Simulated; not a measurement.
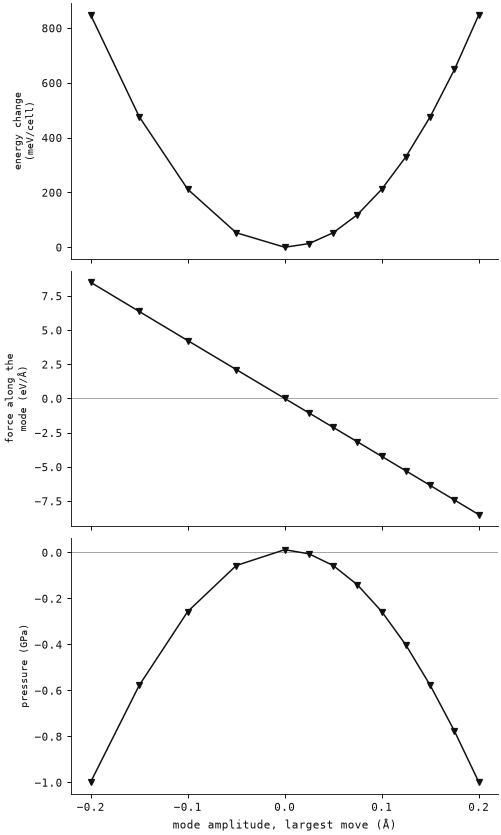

Figure. Energy change, force along the mode and pressure against mode amplitude for SiO₂, space group I-42d (No. 122).

The points at mode amplitude −0.15, −0.05, 0.1 and 0.2 follow from computed ones by symmetry.

The energy rises on both sides of the starting structure, which is therefore the lowest of these points. The energy change is 847.6 meV/cell at mode amplitude −0.200 Å and 847.6 meV/cell at 0.200 Å; the lowest computed point is at mode amplitude 0.000 Å (0.0 meV/cell), and no other minimum shows. The force along the mode falls from 8.5 eV/Å at mode amplitude −0.200 Å to −8.5 eV/Å at 0.200 Å, and changes sign near 0.000 Å. The pressure goes from −0.998 GPa at mode amplitude −0.200 Å to −0.998 GPa at 0.200 Å, not monotonically, with a high of 0.012 GPa at 0.000 Å. The harmonic force constant k (E = k x²/2 near the start) is 42.3 eV/Å².

How it was computed, with an electronic-structure code: a normal mode of the cell frozen into a crystal at growing amplitude, by plane-wave density functional theory with PAW datasets, free energies less that of the undisturbed cell, pressure positive in compression; scalar-relativistic. Level: PBE, no spin polarisation.

| setting | value |
| --- | --- |
| wave cutoff | 420 eV |
| k mesh | 6×6×6 |
| occupations | Gaussian |
| smearing width | 0.05 eV |
| k shift | (0, 0, 0) (mesh steps) |
| start | relaxed |

Structure:
```
CELL_PARAMETERS angstrom
-2.51337 2.51337 3.68939
2.51337 -2.51337 3.68939
2.51337 2.51337 -3.68939
ATOMIC_POSITIONS crystal
Si 0.00000 0.00000 0.00000
Si 0.75000 0.25000 0.50000
O 0.96701 0.62500 0.84201
O 0.37500 0.21701 0.34201
O 0.78299 0.12500 0.15799
O 0.87500 0.03299 0.65799
```

Displacement pattern for amplitude 1 (x, y, z for each atom, in the order of the cell):
```tsv
atom	x	y	z
Si1	0.00	0.00	-0.33
Si2	0.00	0.00	0.33
O3	0.00	1.00	0.00
O4	-1.00	0.00	0.00
O5	0.00	-1.00	0.00
O6	1.00	0.00	0.00
```

Timing: 9 of the runs behind this (PBE single point; inputs of 6 atoms) needed 3.7 to 5.5 s of wall time each (median 3.8 s), on 1 to 2 threads of Arm Neoverse V2. Launch command of the longest: `dft run input.yaml --threads 2 --pin off --max-ram 5120MiB --backend cpu --events-out ev --progress --plain --runs-dir out`. The hosts were shared with other jobs. The program was a development build.
